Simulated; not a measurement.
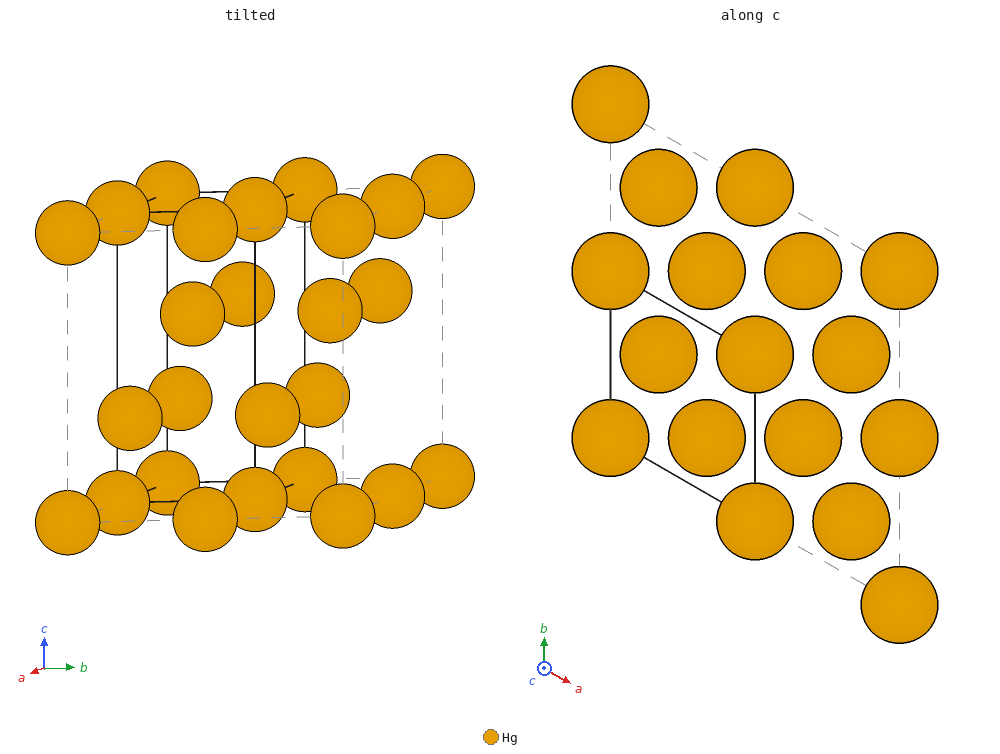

The crystal in a spheres-only representation, seen slightly off an axis and along the c axis. One conventional unit cell is drawn solid; the view covers 2×2×1 cells. Cell: a = 3.183 Å, b = 3.183 Å, c = 6.702 Å, α = 90.00°, β = 90.00°, γ = 120.00°.

Summary of the structure:

The element is mercury. Symmetry: R-3m (No. 166), rhombohedral (trigonal R) lattice. The cell holds three atoms.

Source of the structure: a structure as deposited in the Crystallography Open Database. The cell was then strained or its atoms displaced on purpose. A calculation with the program used it as input.

At this level of theory the cell isn't at rest (compressed, at 21 GPa), so its distances can differ from those at equilibrium, the more so the softer the solid.

The PBE single point behind this took 8.7 s of wall time on one thread (processor not recorded). The command was `dft run input.yaml --threads 1 --pin off --max-ram 1228MiB --backend cpu --events-out ev --progress --plain --runs-dir out`. The program was a development build.
